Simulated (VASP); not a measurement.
**C: optical-spectrum calculation (part 1 of 3)**

The run: optical-spectrum calculation of C (P-1, 2 atoms in the cell). Method and program: Kohn-Sham DFT of a periodic cell, PBEsol, VASP PAW PBE potentials, recommended, no spin polarisation (VASP 6.6.1).

The structure derives from a Materials Project entry. It belongs to a series of runs on one base structure; here: all atoms moved at random, sigma 0.15 A a component.

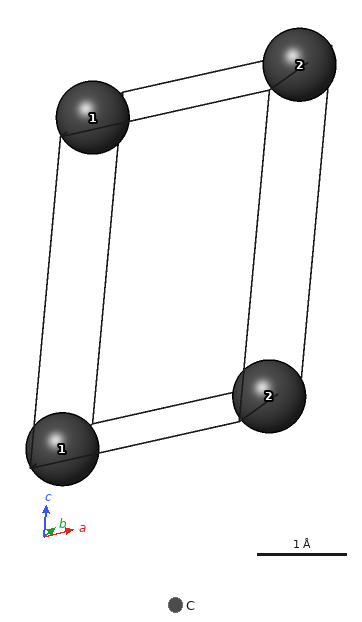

**Figure 1.** The structure (ball-and-stick view of the reduced cell, seen slightly off an axis; atoms are numbered from 1 in the order of the input).

### INCAR
```
SYSTEM = C
ALGO     = Normal         ! electronic algorithm
CSHIFT   = 0.05         
EDIFF    = 1E-7           ! SCF threshold, eV
ENCUT    = 520            ! plane-wave cutoff, eV
GGA      = PS             ! functional
ISIF     = 2              ! what is computed and relaxed
ISMEAR   = 0              ! smearing method
LASPH    = .True.         ! aspherical terms in the spheres
LCHARG   = .False.        ! write CHGCAR
LOPTICS  = .True.         ! frequency-dependent dielectric function
LREAL    = .False.        ! projectors in reciprocal space
LWAVE    = .False.        ! write WAVECAR
NBANDS   = 28             ! bands
NEDOS    = 1000           ! points of the DOS
NELM     = 100            ! most SCF steps
PREC     = Accurate       ! precision mode
SIGMA    = 0.02           ! smearing width, eV
```

### KPOINTS
```
k-points
0
Gamma
  13 13 8
  0 0 0
```

### POSCAR
```
C
1.0
    2.1273203100     -1.2282824400      0.0000000000
    2.1273203100      1.2282824400      0.0000000000
   -1.3790696300      0.0000000000      3.5028300800
C
2
Direct
    0.9041907400      0.8129655600      0.0192690000
    0.0958092600      0.1870344400      0.9807310000
```

Hardware: 1 thread of Intel Xeon (Granite Rapids), 64 GiB of memory available, shared host.

Command:
```bash
cat potpaw_PBE.64/C/POTCAR > POTCAR
mpirun -np 1 vasp_std > vasp.out
```

### OSZICAR
```
N       E                     dE             d eps       ncg     rms          rms(c)
DAV:   1     0.133201737372E+02    0.13320E+02   -0.31958E+03 38056   0.251E+02
DAV:   2    -0.185005523464E+02   -0.31821E+02   -0.30640E+02 47980   0.831E+01
DAV:   3    -0.190464137133E+02   -0.54586E+00   -0.54298E+00 45432   0.845E+00
DAV:   4    -0.190471558275E+02   -0.74211E-03   -0.74208E-03 44196   0.344E-01
DAV:   5    -0.190471568345E+02   -0.10070E-05   -0.10073E-05 44340   0.123E-02    0.699E+00
DAV:   6    -0.179514371566E+02    0.10957E+01   -0.54360E-01 41964   0.236E+00    0.389E+00
DAV:   7    -0.176375441528E+02    0.31389E+00   -0.57997E-01 43304   0.246E+00    0.112E+00
DAV:   8    -0.176395378810E+02   -0.19937E-02   -0.14303E-02 42456   0.429E-01    0.973E-02
DAV:   9    -0.176396503644E+02   -0.11248E-03   -0.10524E-04 47248   0.405E-02    0.552E-02
DAV:  10    -0.176396932043E+02   -0.42840E-04   -0.21785E-05 42560   0.175E-02    0.131E-02
DAV:  11    -0.176396999745E+02   -0.67701E-05   -0.61507E-06 45072   0.778E-03    0.483E-03
DAV:  12    -0.176396999901E+02   -0.15602E-07   -0.27178E-07 45380   0.211E-03
   1 F= -.17639700E+02 E0= -.17639673E+02  d E =-.548394E-04
 imaginary and real dielectric function
```

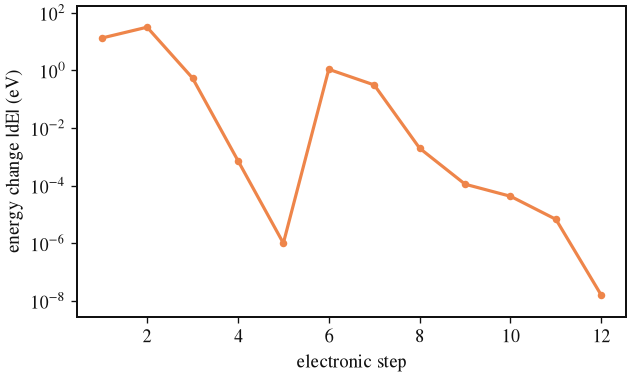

**Figure 2.** Convergence of the self-consistent field: energy change |dE| against the electronic step. It takes 12 electronic steps. The density is held fixed in the first few steps, and dE rises again when its update begins.

### Parts of OUTCAR
```
SYSTEM = C
   EDIFF = 1E-7
   ENCUT = 520
   GGA = PS
   ISIF = 2
   ISMEAR = 0
   LASPH = .True.
   LREAL = .False.
   NELM = 100
   PREC = Accurate

 ion  position               nearest neighbor table
   1  0.904  0.813  0.019-   2 1.28   2 1.34   2 1.70
   2  0.096  0.187  0.981-   1 1.28   1 1.34   1 1.70

  LATTYP: Found a base centered monoclinic cell.
 ALAT       =     4.2546406200
 B/A-ratio  =     0.5773848133
 C/A-ratio  =     0.8848045588
 COS(beta)  =    -0.3663329311

  Lattice vectors:

 A1 = (   2.1273203100,  -1.2282824400,   0.0000000000)
 A2 = (   2.1273203100,   1.2282824400,   0.0000000000)
 A3 = (  -1.3790696300,   0.0000000000,   3.5028300800)

Analysis of symmetry for initial positions (statically):
=====================================================================
 Subroutine PRICEL returns:
 Original cell was already a primitive cell.

 Routine SETGRP: Setting up the symmetry group for a
 base centered monoclinic supercell.

 Subroutine GETGRP returns: Found  2 space group operations
 (whereof  2 operations were pure point group operations)
 out of a pool of  4 trial point group operations.

The static configuration has the point symmetry S_2 .

Analysis of symmetry for dynamics (positions and initial velocities):
=====================================================================
 Subroutine PRICEL returns:
 Original cell was already a primitive cell.

 Routine SETGRP: Setting up the symmetry group for a
 base centered monoclinic supercell.

 Subroutine GETGRP returns: Found  2 space group operations
 (whereof  2 operations were pure point group operations)
 out of a pool of  4 trial point group operations.

The dynamic configuration has the point symmetry S_2 .

 Subroutine INISYM returns: Found  2 space group operations
 (whereof  2 operations are pure point group operations),
 and found     1 'primitive' translations

----------------------------------------------------------------------------------------

                                     Primitive cell

  volume of cell :      18.3054

  direct lattice vectors                    reciprocal lattice vectors
     2.127320310 -1.228282440  0.000000000     0.235037478 -0.407072497  0.092534619
     2.127320310  1.228282440  0.000000000     0.235037478  0.407072497  0.092534619
    -1.379069630  0.000000000  3.502830080     0.000000000  0.000000000  0.285483445

  length of vectors
     2.456454651  2.456454651  3.764525417     0.479075453  0.479075453  0.285483445

  position of ions in fractional coordinates (direct lattice)
     0.904190740  0.812965560  0.019269000
     0.095809260  0.187034440  0.980731000

  ion indices of the primitive-cell ions
   primitive index   ion index
                 1           1
                 2           2

----------------------------------------------------------------------------------------

 KPOINTS: k-points

Automatic generation of k-mesh.
 Grid dimensions read from file:
 generate k-points for:   13   13    8

 Generating k-lattice:

  Cartesian coordinates                     Fractional coordinates (reciprocal lattice)
     0.018079806 -0.031313269  0.007118048     0.076923077 -0.000000000  0.000000000
     0.018079806  0.031313269  0.007118048    -0.000000000  0.076923077  0.000000000
     0.000000000  0.000000000  0.035685431     0.000000000  0.000000000  0.125000000

  Length of vectors
     0.036851958  0.036851958  0.035685431

  Shift w.r.t. Gamma in fractional coordinates (k-lattice)
     0.000000000  0.000000000  0.000000000

 Subroutine IBZKPT returns following result:
 ===========================================

 Found    677 irreducible k-points:

 Following reciprocal coordinates:
            Coordinates               Weight
  0.000000  0.000000  0.000000      1.000000
  0.076923 -0.000000  0.000000      2.000000
  0.000000 -0.076923  0.000000      2.000000
  0.153846 -0.000000  0.000000      2.000000
  0.000000 -0.153846 -0.000000      2.000000
  0.230769  0.000000 -0.000000      2.000000
 -0.000000 -0.230769  0.000000      2.000000
  0.307692 -0.000000  0.000000      2.000000
  0.000000 -0.307692 -0.000000      2.000000
  0.384615  0.000000 -0.000000      2.000000
 -0.000000 -0.384615  0.000000      2.000000
  0.461538 -0.000000 -0.000000      2.000000
  0.000000 -0.461538  0.000000      2.000000
  0.076923  0.076923  0.000000      2.000000
  0.153846  0.076923  0.000000      2.000000
 -0.076923 -0.153846 -0.000000      2.000000
  0.230769  0.076923  0.000000      2.000000
 -0.076923 -0.230769  0.000000      2.000000
  0.307692  0.076923 -0.000000      2.000000
 -0.076923 -0.307692  0.000000      2.000000
  0.384615  0.076923 -0.000000      2.000000
 -0.076923 -0.384615  0.000000      2.000000
  0.461538  0.076923 -0.000000      2.000000
 -0.076923 -0.461538  0.000000      2.000000
 [... further k-points ...]
   k-points           NKPTS =    677   k-points in BZ     NKDIM =    677   number of bands    NBANDS=     28
   number of dos      NEDOS =   1000   number of ions     NIONS =      2
   total plane-waves  NPLWV =   9072
   dimension x,y,z NGX =    18 NGY =   18 NGZ =   28
   dimension x,y,z NGXF=    36 NGYF=   36 NGZF=   56
   ions per type =               2
   NGX,Y,Z   is equivalent  to a cutoff of  12.18, 12.18, 12.37 a.u.
   NGXF,Y,Z  is equivalent  to a cutoff of  24.36, 24.36, 24.73 a.u.
 SYSTEM =  C
   PREC   = accura    normal or accurate (medium, high low for compatibility)
   ISTART =      0    job   : 0-new  1-cont  2-samecut
   ICHARG =      2    charge: 1-file 2-atom 10-const
   ISPIN  =      1    spin polarized calculation?
   LNONCOLLINEAR =      F non collinear calculations
   LSORBIT =      F    spin-orbit coupling
   LASPH  =      T    aspherical Exc in radial PAW
   ENCUT  =  520.0 eV  38.22 Ry    6.18 a.u.   4.57  4.57  7.00*2*pi/ulx,y,z
   NELM   =    100;   NELMIN=  2; NELMDL= -5     # of ELM steps
   EDIFF  = 0.1E-06   stopping-criterion for ELM
   LREAL  =      F    real-space projection
   EDIFFG = 0.1E-05   stopping-criterion for IOM
   NSW    =      0    number of steps for IOM
   IBRION =     -1    ionic relax: 0-MD 1-quasi-New 2-CG
   NFREE  =      0    steps in history (QN), initial steepest desc. (CG)
   ISIF   =      2    stress and relaxation
   ISYM   =      2    0-nonsym 1-usesym 2-fastsym
   POTIM  = 0.5000    time-step for ionic-motion
   TEBEG  =    0.0;   TEEND  =   0.0 temperature during run
   PSTRESS=    0.0 pullay stress
   NELECT =       8.0000    total number of electrons
   NUPDOWN=      -1.0000    fix difference up-down
   EMIN   =  10.00;   EMAX   =-10.00  energy-range for DOS
   EFERMI =   0.00;   METHOD = LEGACY
   ISMEAR =     0;   SIGMA  =   0.02  broadening in eV -4-tet -1-fermi 0-gaus
   EFERMI_NEDOS =   21; number of points for ismear=-14 and -15
   IALGO  =     38    algorithm
   IMIX   =      4    mixing-type and parameters
     AMIX     =   0.40;   BMIX     =  1.00
     AMIX_MAG =   1.60;   BMIX_MAG =  1.00
  volume/ion in A,a.u.               =       9.15        61.77
  Fermi-wavevector in a.u.,A,eV,Ry     =   1.242352  2.347705 20.999765  1.543439
  Thomas-Fermi vector in A             =   2.376710
   LORBIT       =      0    0 simple, 1 ext, 2 COOP (PROOUT), +10 PAW based schemes
   GGA     = PS    functional components
   LHFCALC =     F    Hartree Fock is set to
   AEXX    =    0.0000 exact exchange contribution
   IVDW    =     0    specifies the selected vdW correction
   LEPSILON=     F    determine dielectric tensor
   LRPA    =     F    only Hartree local field effects (RPA)
 non-spin polarized calculation
 Gauss-broadening in eV      SIGMA  =   0.02
  energy-cutoff  :      520.00
  volume of cell :       18.31
 maximum number of plane-waves:       506
   NGX =  9   NGY =  9   NGZ = 13

 number of electron       8.0000000 magnetization

 Free energy of the ion-electron system (eV)
  ---------------------------------------------------
  ext. energy  EPLUGINS =         0.00000000
  ---------------------------------------------------
  free energy    TOTEN  =       -17.63969999 eV

  energy without entropy =      -17.63964515  energy(sigma->0) =      -17.63967257

 E-fermi :   4.4955     XC(G=0): -10.2647     alpha+bet :-10.9501

 val. band max:        4.4800802025   @ k =  -0.0769  -0.1538   0.5000
 cond. band min:       4.4990926482   @ k =  -0.3846   0.3846   0.0000
 fundamental gap:      0.0190124457
 Fermi energy:         4.4955274605

 k-point     1 :       0.0000    0.0000    0.0000
  band No.  band energies     occupation
      1     -15.4905      2.00000
      2      -2.7477      2.00000
      3      -2.3487      2.00000
      4       5.8992      0.00000
      5       7.6518      0.00000
      6       7.8059      0.00000
      7      16.3391      0.00000
      8      17.0092      0.00000
      9      18.1853      0.00000
     10      25.7921      0.00000
     11      27.5856      0.00000
     12      30.7559      0.00000
     13      33.7627      0.00000
     14      33.9741      0.00000
     15      35.6310      0.00000
     16      38.2117      0.00000

 k-point     2 :       0.0769   -0.0000    0.0000
  band No.  band energies     occupation
      1     -15.3454      2.00000
      2      -2.6188      2.00000
      3      -2.4764      2.00000
      4       4.2393      2.00000
      5       7.7354      0.00000
      6       9.1755      0.00000
      7      16.0440      0.00000
      8      17.1437      0.00000
      9      18.5553      0.00000
     10      26.2066      0.00000
     11      26.6923      0.00000
     12      29.8389      0.00000
     13      32.5514      0.00000
     14      34.6958      0.00000
     15      36.8416      0.00000
     16      39.8192      0.00000

 k-point     3 :       0.0000   -0.0769    0.0000
  band No.  band energies     occupation
      1     -15.3529      2.00000
      2      -2.7237      2.00000
      3      -2.5018      2.00000
      4       5.1319      0.00000
      5       7.7572      0.00000
      6       8.3058      0.00000
      7      15.7319      0.00000
      8      17.3920      0.00000
      9      18.4093      0.00000
     10      26.2911      0.00000
     11      27.2541      0.00000
     12      30.7861      0.00000
     13      31.4857      0.00000
     14      34.1631      0.00000
     15      37.2880      0.00000
     16      39.3992      0.00000

 k-point     4 :       0.1538   -0.0000    0.0000
  band No.  band energies     occupation
      1     -14.9123      2.00000
      2      -2.8167      2.00000
      3      -2.2381      2.00000
      4       1.7239      2.00000
      5       8.2726      0.00000
      6      10.5040      0.00000
      7      15.2269      0.00000
      8      17.5673      0.00000
      9      19.6978      0.00000
     10      24.3383      0.00000
     11      27.6003      0.00000
     12      28.3144      0.00000
     13      31.5354      0.00000
     14      34.9456      0.00000
     15      38.0560      0.00000
     16      38.9376      0.00000

 k-point     5 :       0.0000   -0.1538   -0.0000
  band No.  band energies     occupation
      1     -14.9424      2.00000
      2      -3.4541      2.00000
      3      -2.0985      2.00000
      4       3.6618      2.00000
      5       8.2244      0.00000
      6       8.9502      0.00000
      7      14.2334      0.00000
      8      18.1414      0.00000
      9      19.3176      0.00000
     10      25.9809      0.00000
     11      27.8376      0.00000
     12      28.7768      0.00000
     13      31.0510      0.00000
     14      34.4602      0.00000
     15      36.6947      0.00000
     16      39.5558      0.00000

 [... the levels of 18 k-points are left out ...]

 k-point    24 :      -0.0769   -0.4615    0.0000
  band No.  band energies     occupation
      1     -11.4387      2.00000
      2      -8.3944      2.00000
      3      -0.6682      2.00000
      4       1.8611      2.00000
      5       5.8480      0.00000
      6       9.9752      0.00000
      7      14.4776      0.00000
      8      17.9382      0.00000
      9      21.4293      0.00000
     10      24.7562      0.00000
     11      26.8272      0.00000
     12      27.5487      0.00000
     13      27.6943      0.00000
     14      34.2245      0.00000
     15      36.0635      0.00000
     16      40.5272      0.00000

 [... further k-points ...]

 [bands above 16 left out]

------------------------ aborting loop because EDIFF is reached ----------------------------------------

  FORCE on cell =-STRESS in cart. coord.  units (eV):
  Direction    XX          YY          ZZ          XY          YZ          ZX
  --------------------------------------------------------------------------------------
  -------------------------------------------------------------------------------------
  Total        5.8809471      1.9758479     -0.1905171      2.1410903      0.7948516     -0.8030103
  in kB      514.7278432    172.9354000    -16.6749432    187.3981779     69.5691108    -70.2831946
  external PRESSURE =     223.6627667 kB  Pullay stress =       0.0000000 kB

 VOLUME and BASIS-vectors are now :
 -----------------------------------------------------------------------------
  energy-cutoff  :      520.00
  volume of cell :       18.31
      direct lattice vectors                 reciprocal lattice vectors
     2.127320310 -1.228282440  0.000000000     0.235037478 -0.407072497  0.092534619
     2.127320310  1.228282440  0.000000000     0.235037478  0.407072497  0.092534619
    -1.379069630  0.000000000  3.502830080     0.000000000  0.000000000  0.285483445

 POSITION                                       TOTAL-FORCE (eV/Angst)
 -----------------------------------------------------------------------------------
      3.62637     -0.11205      0.06750        -5.863206      5.900746     -1.277322
     -0.75080      0.11205      3.43533         5.863206     -5.900746      1.277322
 -----------------------------------------------------------------------------------
    total drift:                               -0.000000     -0.000000      0.000000

  FREE ENERGIE OF THE ION-ELECTRON SYSTEM (eV)
  ---------------------------------------------------
  free  energy   TOTEN  =       -17.6396999901 eV
```

Time and hardware: the VASP run behind this (2 atoms in its input) took 1.7 min on one MPI rank of Intel Xeon 6975P-C (Granite Rapids). The machine was shared with other jobs.
